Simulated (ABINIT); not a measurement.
## Geometry relaxation of MgS (part 2 of 3)

The same run, continued: MgS (4 atoms in the cell); Kohn-Sham DFT of a periodic cell, PBEsol, JTH PAW PBE v2.0, no spin polarisation (ABINIT 10.8.3); cutoff 544.23 eV, 8×8×4 k-mesh, fermi-dirac of 0.05 eV. The structure derives from a Materials Project entry.

Geometry of the input (Å; fractional positions):
```
4.0346  0.0000  0.0000
-2.0173  3.4941  0.0000
0.0000  0.0000  6.4323
S  0.6667  0.3333  0.8792
S  0.3333  0.6667  0.3792
Mg 0.3333  0.6667  0.9958
Mg 0.6667  0.3333  0.4958
```

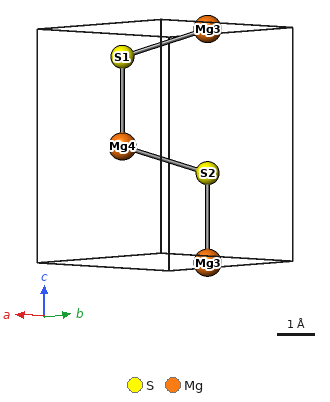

*The geometry at step 1 of the log (ball-and-stick view of the cell of the calculation, seen at an oblique angle; atoms are numbered from 1 in the order of the input).*

### Output, continued
```
 Cartesian coordinates (xcart) [bohr]
  3.81155790270499E+00  2.20060398118582E+00  1.06812876395428E+01
 -3.33281480768056E-11  4.40120796237165E+00  4.60667075835190E+00
 -3.33281480768056E-11  4.40120796237165E+00  1.20985135156893E+01
  3.81155790270499E+00  2.20060398118582E+00  6.02389663449840E+00
 Reduced coordinates (xred)
  6.66666666666667E-01  3.33333333333333E-01  8.79173769181703E-01
  3.33333333333333E-01  6.66666666666667E-01  3.79173769181703E-01
  3.33333333333333E-01  6.66666666666667E-01  9.95825230818298E-01
  6.66666666666667E-01  3.33333333333333E-01  4.95825230818297E-01
 Cartesian forces (fcart) [Ha/bohr]; max,rms= 7.12113E-04 4.11139E-04 (free atoms)
  5.73984260412456E-29  6.88271470461368E-29 -7.12113171283816E-04
  4.41526354163428E-30  1.78440751600303E-29 -7.12113171283816E-04
  4.41526354163428E-30 -6.37288398570982E-29  7.12113171283816E-04
 -6.62289531245142E-29 -2.29423823490689E-29  7.12113171283816E-04
 Gradient of E wrt nuclear positions in reduced coordinates (gred)
 -4.37554848762588E-28 -2.35606457026009E-28  8.65162938319810E-03
 -3.36580652894298E-29 -1.00974195868290E-28  8.65162938319810E-03
 -3.36580652894298E-29  4.37554848762588E-28 -8.65162938319810E-03
  5.04870979341448E-28 -1.00974195868289E-28 -8.65162938319810E-03
 Scale of Primitive Cell (acell) [bohr]
  7.62311580544330E+00  7.62311580551411E+00  1.21492337623818E+01
 Real space primitive translations (rprimd) [bohr]
  7.62311580544330E+00  0.00000000000000E+00  0.00000000000000E+00
 -3.81155790277164E+00  6.60181194355747E+00  0.00000000000000E+00
  0.00000000000000E+00  0.00000000000000E+00  1.21492337623818E+01
 Unitary Cell Volume (ucvol) [Bohr^3]=  6.11426918240468E+02
 Angles (23,13,12)= [degrees]
  9.00000000000000E+01  9.00000000000000E+01  1.20000000000127E+02
 Lengths [Bohr]
  7.62311580544330E+00  7.62311580551411E+00  1.21492337623818E+01
 Stress tensor in cartesian coordinates (strten) [Ha/bohr^3]
  4.49210971990507E-06  1.92651765276589E-14  0.00000000000000E+00
  1.92651765276589E-14  4.49210967913040E-06  0.00000000000000E+00
  0.00000000000000E+00  0.00000000000000E+00  1.34955194450300E-05
 Total energy (etotal) [Ha]= -1.47694152949958E+02

 Difference of energy with previous step (new-old):
           Absolute (Ha)=-8.25136E-06
           Relative     =-5.58679E-08

--- Iteration: ( 3/60) Internal Cycle: (1/1)
--------------------------------------------------------------------------------

---SELF-CONSISTENT-FIELD CONVERGENCE--------------------------------------------

--- !BeginCycle
iteration_state: {dtset: 1, itime: 3, icycle: 1, }
solver: {iscf: 17, nstep: 100, nline: 4, wfoptalg: 10, }
tolerances: {tolvrs: 1.00E-09, }
...

     iter   Etot(hartree)      deltaE(h)  residm     nres2
 ETOT  1  -147.69452622256    -1.477E+02 2.874E+01 6.432E-02
 ETOT  2  -147.69421641648     3.098E-04 2.045E-03 8.622E-03
 ETOT  3  -147.69417573260     4.068E-05 1.947E-04 1.471E-03
 ETOT  4  -147.69416922378     6.509E-06 1.351E-05 1.095E-04
 ETOT  5  -147.69416962061    -3.968E-07 5.315E-06 2.059E-05
 ETOT  6  -147.69416990180    -2.812E-07 6.681E-06 1.228E-06
 ETOT  7  -147.69416992799    -2.619E-08 4.842E-06 1.755E-07
 ETOT  8  -147.69416993204    -4.048E-09 6.657E-06 1.226E-08
 ETOT  9  -147.69416993227    -2.296E-10 4.473E-06 2.098E-09
 ETOT 10  -147.69416993231    -4.434E-11 6.402E-06 1.667E-10

 At SCF step   10       nres2   =  1.67E-10 < tolvrs=  1.00E-09 =>converged.

 Cartesian components of stress tensor (hartree/bohr^3)
  sigma(1 1)=  5.22675957E-07  sigma(3 2)=  0.00000000E+00
  sigma(2 2)=  5.22675916E-07  sigma(3 1)=  0.00000000E+00
  sigma(3 3)= -1.09620831E-06  sigma(2 1)=  1.93831065E-14

--- !ResultsGS
iteration_state: {dtset: 1, itime: 3, icycle: 1, }
comment   : Summary of ground state results
lattice_vectors:
- [  7.6172979,   0.0000000,   0.0000000, ]
- [ -3.8086490,   6.5967735,   0.0000000, ]
- [  0.0000000,   0.0000000,  12.1213674, ]
lattice_lengths: [   7.61730,    7.61730,   12.12137, ]
lattice_angles: [ 90.000,  90.000, 120.000, ] # degrees, (23, 13, 12)
lattice_volume:   6.0909373E+02
convergence: {deltae: -4.434E-11, res2:  1.667E-10, residm:  6.402E-06, diffor: null, }
etotal    :  -1.47694170E+02
entropy   :   0.00000000E+00
fermie    :   1.34158774E-01
cartesian_stress_tensor: # hartree/bohr^3
- [  5.22675957E-07,   1.93831065E-14,   0.00000000E+00, ]
- [  1.93831065E-14,   5.22675916E-07,   0.00000000E+00, ]
- [  0.00000000E+00,   0.00000000E+00,  -1.09620831E-06, ]
pressure_GPa:   4.9875E-04
xred      :
- [  6.6667E-01,   3.3333E-01,   8.7884E-01,  S]
- [  3.3333E-01,   6.6667E-01,   3.7884E-01,  S]
- [  3.3333E-01,   6.6667E-01,   9.9616E-01, Mg]
- [  6.6667E-01,   3.3333E-01,   4.9616E-01, Mg]
cartesian_forces: # hartree/bohr
- [  1.76745432E-29,   7.14308159E-29,  -3.81779679E-05, ]
- [  1.76745432E-29,  -9.18396205E-29,  -3.81779679E-05, ]
- [  1.76745432E-29,  -1.02044023E-29,   3.81779679E-05, ]
- [ -5.30236296E-29,   3.06132068E-29,   3.81779679E-05, ]
force_length_stats: {min:   3.81779679E-05, max:   3.81779679E-05, mean:   3.81779679E-05, }
...

 Integrated electronic density in atomic spheres:
 ------------------------------------------------
 Atom  Sphere_radius  Integrated_density
    1        1.90380          3.61604346
    2        1.90380          3.61604346
    3        1.90158          8.22193349
    4        1.90158          8.22193349

---OUTPUT-----------------------------------------------------------------------

 Cartesian coordinates (xcart) [bohr]
  3.80864896006496E+00  2.19892450236952E+00  1.06527659486822E+01
 -3.33026868544550E-11  4.39784900473905E+00  4.59208227265460E+00
 -3.33026868544550E-11  4.39784900473905E+00  1.20747857150539E+01
  3.80864896006496E+00  2.19892450236952E+00  6.01410203902634E+00
 Reduced coordinates (xred)
  6.66666666666667E-01  3.33333333333333E-01  8.78841935837874E-01
  3.33333333333333E-01  6.66666666666667E-01  3.78841935837874E-01
  3.33333333333333E-01  6.66666666666667E-01  9.96157064162126E-01
  6.66666666666667E-01  3.33333333333333E-01  4.96157064162125E-01
 Cartesian forces (fcart) [Ha/bohr]; max,rms= 3.81780E-05 2.20421E-05 (free atoms)
  1.76745432000689E-29  7.14308159201054E-29 -3.81779678926473E-05
  1.76745432000689E-29 -9.18396204684010E-29 -3.81779678926473E-05
  1.76745432000689E-29 -1.02044022741478E-29  3.81779678926473E-05
 -5.30236296002066E-29  3.06132068224434E-29  3.81779678926473E-05
 Gradient of E wrt nuclear positions in reduced coordinates (gred)
 -1.34632261157719E-28 -4.03896783473158E-28  4.62769173581746E-04
 -1.34632261157719E-28  6.73161305788597E-28  4.62769173581746E-04
 -1.34632261157719E-28  1.34632261157719E-28 -4.62769173581746E-04
  4.03896783473158E-28 -4.03896783473158E-28 -4.62769173581746E-04
 Scale of Primitive Cell (acell) [bohr]
  7.61729792016321E+00  7.61729792023397E+00  1.21213673520552E+01
 Real space primitive translations (rprimd) [bohr]
  7.61729792016321E+00  0.00000000000000E+00  0.00000000000000E+00
 -3.80864896013156E+00  6.59677350710857E+00  0.00000000000000E+00
  0.00000000000000E+00  0.00000000000000E+00  1.21213673520552E+01
 Unitary Cell Volume (ucvol) [Bohr^3]=  6.09093728958639E+02
 Angles (23,13,12)= [degrees]
  9.00000000000000E+01  9.00000000000000E+01  1.20000000000127E+02
 Lengths [Bohr]
  7.61729792016321E+00  7.61729792023397E+00  1.21213673520552E+01
 Stress tensor in cartesian coordinates (strten) [Ha/bohr^3]
  5.22675957243066E-07  1.93831065229079E-14  0.00000000000000E+00
  1.93831065229079E-14  5.22675916219458E-07  0.00000000000000E+00
  0.00000000000000E+00  0.00000000000000E+00 -1.09620830763234E-06
 Total energy (etotal) [Ha]= -1.47694169932315E+02

 Difference of energy with previous step (new-old):
           Absolute (Ha)=-1.69824E-05
           Relative     =-1.14983E-07

--- Iteration: ( 4/60) Internal Cycle: (1/1)
--------------------------------------------------------------------------------

---SELF-CONSISTENT-FIELD CONVERGENCE--------------------------------------------

--- !BeginCycle
iteration_state: {dtset: 1, itime: 4, icycle: 1, }
solver: {iscf: 17, nstep: 100, nline: 4, wfoptalg: 10, }
tolerances: {tolvrs: 1.00E-09, }
...

     iter   Etot(hartree)      deltaE(h)  residm     nres2
 ETOT  1  -147.69416999970    -1.477E+02 5.963E-06 1.272E-05
 ETOT  2  -147.69416997432     2.538E-08 5.514E-06 1.828E-06
 ETOT  3  -147.69416997028     4.041E-09 3.160E-06 1.204E-07
 ETOT  4  -147.69416997001     2.729E-10 5.025E-06 1.808E-08
 ETOT  5  -147.69416997005    -4.198E-11 2.769E-06 3.191E-09
 ETOT  6  -147.69416997008    -2.817E-11 4.537E-06 3.778E-10

 At SCF step    6       nres2   =  3.78E-10 < tolvrs=  1.00E-09 =>converged.

 Cartesian components of stress tensor (hartree/bohr^3)
  sigma(1 1)=  5.06910424E-07  sigma(3 2)=  0.00000000E+00
  sigma(2 2)=  5.06910383E-07  sigma(3 1)=  0.00000000E+00
  sigma(3 3)= -9.10348149E-07  sigma(2 1)=  1.93812810E-14

--- !ResultsGS
iteration_state: {dtset: 1, itime: 4, icycle: 1, }
comment   : Summary of ground state results
lattice_vectors:
- [  7.6172334,   0.0000000,   0.0000000, ]
- [ -3.8086167,   6.5967176,   0.0000000, ]
- [  0.0000000,   0.0000000,  12.1220135, ]
lattice_lengths: [   7.61723,    7.61723,   12.12201, ]
lattice_angles: [ 90.000,  90.000, 120.000, ] # degrees, (23, 13, 12)
lattice_volume:   6.0911588E+02
convergence: {deltae: -2.817E-11, res2:  3.778E-10, residm:  4.537E-06, diffor: null, }
etotal    :  -1.47694170E+02
entropy   :   0.00000000E+00
fermie    :   1.33979858E-01
cartesian_stress_tensor: # hartree/bohr^3
- [  5.06910424E-07,   1.93812810E-14,   0.00000000E+00, ]
- [  1.93812810E-14,   5.06910383E-07,   0.00000000E+00, ]
- [  0.00000000E+00,   0.00000000E+00,  -9.10348149E-07, ]
pressure_GPa:  -1.0148E-03
xred      :
- [  6.6667E-01,   3.3333E-01,   8.7884E-01,  S]
- [  3.3333E-01,   6.6667E-01,   3.7884E-01,  S]
- [  3.3333E-01,   6.6667E-01,   9.9616E-01, Mg]
- [  6.6667E-01,   3.3333E-01,   4.9616E-01, Mg]
cartesian_forces: # hartree/bohr
- [ -1.32560197E-29,   2.80623439E-29,  -4.74045149E-05, ]
- [ -6.62800983E-29,  -1.86231919E-28,  -4.74045149E-05, ]
- [ -1.32560197E-29,   1.91334163E-28,   4.74045149E-05, ]
- [  9.27921377E-29,  -3.31645883E-29,   4.74045149E-05, ]
force_length_stats: {min:   4.74045149E-05, max:   4.74045149E-05, mean:   4.74045149E-05, }
...

 Integrated electronic density in atomic spheres:
 ------------------------------------------------
 Atom  Sphere_radius  Integrated_density
    1        1.90380          3.61610988
    2        1.90380          3.61610988
    3        1.90158          8.22194084
    4        1.90158          8.22194084

---OUTPUT-----------------------------------------------------------------------

 Cartesian coordinates (xcart) [bohr]
  3.80861670481690E+00  2.19890587979338E+00  1.06533328887889E+01
 -3.33023907937881E-11  4.39781175958675E+00  4.59232615713542E+00
 -3.33023907937881E-11  4.39781175958675E+00  1.20754302328981E+01
  3.80861670481690E+00  2.19890587979338E+00  6.01442350124463E+00
 Reduced coordinates (xred)
  6.66666666666667E-01  3.33333333333333E-01  8.78841862454312E-01
  3.33333333333333E-01  6.66666666666667E-01  3.78841862454312E-01
  3.33333333333333E-01  6.66666666666667E-01  9.96157137545688E-01
  6.66666666666667E-01  3.33333333333333E-01  4.96157137545688E-01
 Cartesian forces (fcart) [Ha/bohr]; max,rms= 4.74045E-05 2.73690E-05 (free atoms)
 -1.32560196645861E-29  2.80623439126912E-29 -4.74045148581818E-05
 -6.62800983229306E-29 -1.86231918694483E-28 -4.74045148581818E-05
 -1.32560196645861E-29  1.91334163041661E-28  4.74045148581818E-05
  9.27921376521029E-29 -3.31645882598692E-29  4.74045148581818E-05
 Gradient of E wrt nuclear positions in reduced coordinates (gred)
  1.00974195868290E-28 -2.35606457026009E-28  5.74638167332411E-04
  5.04870979341448E-28  9.76083893393465E-28  5.74638167332411E-04
  1.00974195868290E-28 -1.31266454628776E-27 -5.74638167332410E-04
 -7.06819371078027E-28  5.72187109920307E-28 -5.74638167332411E-04
 Scale of Primitive Cell (acell) [bohr]
  7.61723340966710E+00  7.61723340973786E+00  1.21220134633069E+01
 Real space primitive translations (rprimd) [bohr]
  7.61723340966710E+00  0.00000000000000E+00  0.00000000000000E+00
 -3.80861670488350E+00  6.59671763938013E+00  0.00000000000000E+00
  0.00000000000000E+00  0.00000000000000E+00  1.21220134633069E+01
 Unitary Cell Volume (ucvol) [Bohr^3]=  6.09115878511712E+02
 Angles (23,13,12)= [degrees]
  9.00000000000000E+01  9.00000000000000E+01  1.20000000000127E+02
 Lengths [Bohr]
  7.61723340966710E+00  7.61723340973786E+00  1.21220134633069E+01
 Stress tensor in cartesian coordinates (strten) [Ha/bohr^3]
  5.06910424345232E-07  1.93812810295634E-14  0.00000000000000E+00
  1.93812810295634E-14  5.06910383324660E-07  0.00000000000000E+00
  0.00000000000000E+00  0.00000000000000E+00 -9.10348148870643E-07
 Total energy (etotal) [Ha]= -1.47694169970077E+02

 Difference of energy with previous step (new-old):
           Absolute (Ha)=-3.77615E-08
           Relative     =-2.55674E-10

 At Broyd/MD step   4, gradients are converged :
  max grad (force/stress) = 9.1035E-05 < tolmxf= 1.0000E-04 ha/bohr (free atoms)

================================================================================

 ----iterations are completed or convergence reached----

 Mean square residual over all n,k,spin=   75.720E-10; max=  45.370E-07
 reduced coordinates (array xred) for    4 atoms
       0.666666666667      0.333333333333      0.878841862454
       0.333333333333      0.666666666667      0.378841862454
       0.333333333333      0.666666666667      0.996157137546
       0.666666666667      0.333333333333      0.496157137546
 rms dE/dt=  3.4075E-04; max dE/dt=  4.4002E-04; dE/dt below (all hartree)
    1      -0.000000000000     -0.000000000000      0.000440018252
    2      -0.000000000000      0.000000000000      0.000440018252
    3      -0.000000000000     -0.000000000000     -0.000709258082
    4      -0.000000000000      0.000000000000     -0.000709258082

 cartesian coordinates (angstrom) at end:
    1      2.01543316388629     1.16361087971786     5.63750098108594
    2     -0.00000000001762     2.32722175943572     2.43015434574117
    3     -0.00000000001762     2.32722175943572     6.39004248676368
    4      2.01543316388629     1.16361087971786     3.18269585141891

 cartesian forces (hartree/bohr) at end:
    1     -0.00000000000000     0.00000000000000    -0.00004740451486
    2     -0.00000000000000    -0.00000000000000    -0.00004740451486
    3     -0.00000000000000     0.00000000000000     0.00004740451486
    4      0.00000000000000    -0.00000000000000     0.00004740451486
 frms,max,avg= 2.7369009E-05 4.7404515E-05   0.000E+00  0.000E+00  1.111E-05 h/b

 cartesian forces (eV/Angstrom) at end:
    1     -0.00000000000000     0.00000000000000    -0.00243763816337
    2     -0.00000000000000    -0.00000000000000    -0.00243763816337
    3     -0.00000000000000     0.00000000000000     0.00243763816337
    4      0.00000000000000    -0.00000000000000     0.00243763816337
 frms,max,avg= 1.4073710E-03 2.4376382E-03   0.000E+00  0.000E+00  5.711E-04 e/A
 length scales=  7.617233409667  7.617233409738 12.122013463307 bohr
              =  4.030866327790  4.030866327828  6.414693270690 angstroms
 Fermi (or HOMO) energy (eV) =   3.64578   Average Vxc (eV)=  -8.58999
 Eigenvalues (   eV  ) for nkpt=  30  k points:
 kpt#   1, nband= 20, wtk=  0.00391, kpt=  0.0000  0.0000  0.0000 (reduced coord)
 -71.14246  -71.14235  -38.09175  -38.08904  -38.08551  -38.08551  -38.08498  -38.08498
  -9.10194   -8.34539   -0.96503    1.73680    1.73680    2.16423    2.16423    2.32158
   5.61463    6.88422    9.69050    9.69050
 prteigrs : prtvol=0 or 1, do not print more k-points.

--- !EnergyTerms
iteration_state     : {dtset: 1, itime: 4, icycle: 1, }
comment             : Components of total free energy in Hartree
kinetic             :  1.59421721525290E+01
hartree             :  3.78568244052263E+01
xc                  : -9.73894485917717E+00
Ewald energy        : -6.72885417815373E+01
psp_core            :  1.55869284716271E+00
local_psp           : -1.12000419775889E+02
PAW spherical_terms : -1.40239590353050E+01
internal            : -1.47694176046991E+02
'-kT*entropy'       : -6.42516328573174E-16
total_energy        : -1.47694176046991E+02
total_energy_eV     : -4.01896327069658E+03
...

--- !EnergyTermsDC
iteration_state     : {dtset: 1, itime: 4, icycle: 1, }
comment             : '"Double-counting" decomposition of free energy'
band_energy         : -2.81335756684516E+01
Ewald energy        : -6.72885417815373E+01
psp_core            :  1.55869284716271E+00
xc_dc               : -3.68782393668900E+01
PAW spherical_terms : -1.69525060003604E+01
internal            : -1.47694169970077E+02
'-kT*entropy'       : -6.42516328573174E-16
total_energy_dc     : -1.47694169970077E+02
total_energy_dc_eV  : -4.01896310533532E+03
...

--- !EnergyTermsWithPAWCore
iteration_state     : {dtset: 1, itime: 4, icycle: 1, }
comment             : 'Components of total free energy, including PAW core contributions'
Total energy        : -1.19714451992859E+03
Total energy DC     : -1.19714451385168E+03
Total energy (eV)   : -3.25759619240365E+04
Total energy DC (eV): -3.25759617586752E+04
...

 rms coord change=  2.3226E-04   atom, delta coord (reduced):
     1        0.000000000000      0.000000000000     -0.000402287546
     2        0.000000000000      0.000000000000     -0.000402287546
     3        0.000000000000      0.000000000000      0.000402287546
     4        0.000000000000      0.000000000000      0.000402287546

 Cartesian components of stress tensor (hartree/bohr^3)
  sigma(1 1)=  5.06910424E-07  sigma(3 2)=  0.00000000E+00
  sigma(2 2)=  5.06910383E-07  sigma(3 1)=  0.00000000E+00
  sigma(3 3)= -9.10348149E-07  sigma(2 1)=  1.93812810E-14

-Cartesian components of stress tensor (GPa)         [Pressure= -1.0148E-03 GPa]
- sigma(1 1)=  1.49138196E-02  sigma(3 2)=  0.00000000E+00
- sigma(2 2)=  1.49138184E-02  sigma(3 1)=  0.00000000E+00
- sigma(3 3)= -2.67833672E-02  sigma(2 1)=  5.70216975E-10

== END DATASET(S) ==============================================================
================================================================================

 -outvars: echo values of variables after computation  --------
            acell      7.6172334097E+00  7.6172334097E+00  1.2122013463E+01 Bohr
           etotal     -1.4769416997E+02
            fcart     -1.3256019665E-29  2.8062343913E-29 -4.7404514858E-05
                      -6.6280098323E-29 -1.8623191869E-28 -4.7404514858E-05
                      -1.3256019665E-29  1.9133416304E-28  4.7404514858E-05
                       9.2792137652E-29 -3.3164588260E-29  4.7404514858E-05
            rprim      1.0000000000E+00  0.0000000000E+00  0.0000000000E+00
                      -5.0000000000E-01  8.6602540378E-01  0.0000000000E+00
                       0.0000000000E+00  0.0000000000E+00  1.0000000000E+00
           strten      5.0691042435E-07  5.0691038332E-07 -9.1034814887E-07
                       0.0000000000E+00  0.0000000000E+00  1.9381281030E-14
           xangst      2.0154331639E+00  1.1636108797E+00  5.6375009811E+00
                      -1.7622866265E-11  2.3272217594E+00  2.4301543457E+00
                      -1.7622866265E-11  2.3272217594E+00  6.3900424868E+00
                       2.0154331639E+00  1.1636108797E+00  3.1826958514E+00
             xred      6.6666666667E-01  3.3333333333E-01  8.7884186245E-01
                       3.3333333333E-01  6.6666666667E-01  3.7884186245E-01
                       3.3333333333E-01  6.6666666667E-01  9.9615713755E-01
                       6.6666666667E-01  3.3333333333E-01  4.9615713755E-01
 Calculation completed.
```

### Trajectory as extended XYZ (Å, eV, eV/Å), 4 frames, from step=0 to step=3
```
4
Lattice="4.0346 0.0000 0.0000 -2.0173 3.4941 0.0000 0.0000 0.0000 6.4323" Properties=species:S:1:pos:R:3:forces:R:3 step=0 energy=-4018.96242
S     2.0173    1.1647    5.6556    0.0000   0.0000  -0.0440
S     0.0000    2.3294    2.4394    0.0000   0.0000  -0.0440
Mg    0.0000    2.3294    6.4050    0.0000   0.0000   0.0440
Mg    2.0173    1.1647    3.1888    0.0000   0.0000   0.0440
4
Lattice="4.0340 0.0000 0.0000 -2.0170 3.4935 0.0000 0.0000 0.0000 6.4291" Properties=species:S:1:pos:R:3:forces:R:3 step=1 energy=-4018.96264
S     2.0170    1.1645    5.6523    0.0000   0.0000  -0.0366
S     0.0000    2.3290    2.4377    0.0000   0.0000  -0.0366
Mg    0.0000    2.3290    6.4023    0.0000   0.0000   0.0366
Mg    2.0170    1.1645    3.1877    0.0000   0.0000   0.0366
4
Lattice="4.0309 0.0000 0.0000 -2.0154 3.4909 0.0000 0.0000 0.0000 6.4144" Properties=species:S:1:pos:R:3:forces:R:3 step=2 energy=-4018.96310
S     2.0154    1.1636    5.6372    0.0000   0.0000  -0.0020
S     0.0000    2.3272    2.4300    0.0000   0.0000  -0.0020
Mg    0.0000    2.3272    6.3897    0.0000   0.0000   0.0020
Mg    2.0154    1.1636    3.1825    0.0000   0.0000   0.0020
```

Run time: a run of the PBEsol cell relaxation behind this (4 atoms in its input) took 5.2 min on one thread of Intel Xeon Platinum 8375C (Ice Lake). Launch command: `abinit run.abi > log 2>&1`. The host was shared with other jobs, which can slow a run.
